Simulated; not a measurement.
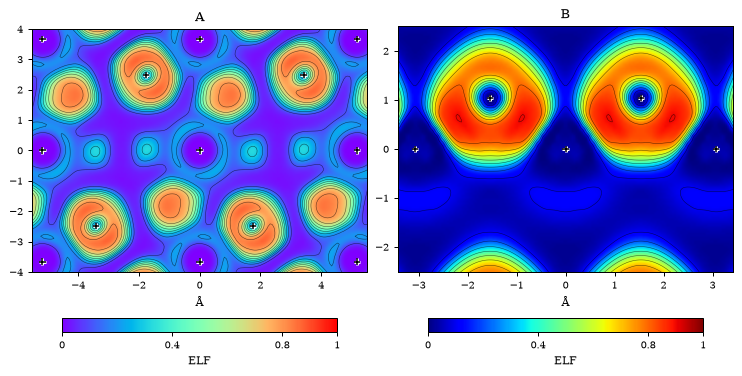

The electron localisation function of 2 systems, each on a plane through atoms (crosses mark nuclei in the plane).

These are results of Kohn-Sham DFT of a periodic cell, r2SCAN, built-in PAW, not measurements.

System 1: AlGaN2, the (100) plane of the conventional cell. Space group P-4m2; a cell that goes back to a database of computed crystals (as listed there, or changed since), not necessarily the ambient phase; computed pressure about 14 GPa in this cell.

System 2: SnO2, the (101) plane of the conventional cell. Space group Pa-3; a cell that goes back to a database of computed crystals (as listed there, or changed since), not necessarily the ambient phase; computed pressure about −9 GPa in this cell.

```cif
data_structure
_symmetry_space_group_name_H-M 'P 1'
_symmetry_Int_Tables_number 1
_cell_length_a 5.1753
_cell_length_b 5.1753
_cell_length_c 5.1753
_cell_angle_alpha 90.000
_cell_angle_beta 90.000
_cell_angle_gamma 90.000
_cell_volume 138.61
loop_
_atom_site_label
_atom_site_type_symbol
_atom_site_fract_x
_atom_site_fract_y
_atom_site_fract_z
_atom_site_occupancy
Sn1 Sn 0.00000 0.00000 0.00000 1
Sn2 Sn 0.50000 0.00000 0.50000 1
Sn3 Sn 0.50000 0.50000 0.00000 1
Sn4 Sn 0.00000 0.50000 0.50000 1
O1 O 0.66110 0.83890 0.16110 1
O2 O 0.83890 0.16110 0.66110 1
O3 O 0.16110 0.66110 0.83890 1
O4 O 0.33890 0.33890 0.33890 1
O5 O 0.66110 0.66110 0.66110 1
O6 O 0.83890 0.33890 0.16110 1
O7 O 0.16110 0.83890 0.33890 1
O8 O 0.33890 0.16110 0.83890 1
```

Match each panel to its system.

Panel A is system 2, SnO2: the plane holds Sn and O. Sn–O (2.11 Å): the ELF peaks at about 0.80 in the valence shell of O, 0.6 Å from its nucleus, and is about 0.25 at the midpoint: no localised pair shows between them. Panel B is system 1, AlGaN2: the plane holds Al and N. Al–N (1.85 Å): the ELF peaks at about 0.90 between the atoms, as expected for a shared but strongly polarised pair.

Wall times: r2SCAN single point (4 atoms), 7.7 s on 2 threads of Arm Neoverse V1; r2SCAN band structure (12 atoms), 14 s on 4 threads of AMD EPYC 7R43 (Zen 3). Launch command of the longer: `dft run input.yaml --threads 4 --pin off --max-ram 11264MiB --backend cpu --events-out ev --progress --plain --runs-dir out`. This isn't a like-for-like benchmark. The hosts were shared with other jobs. The program was a development build.
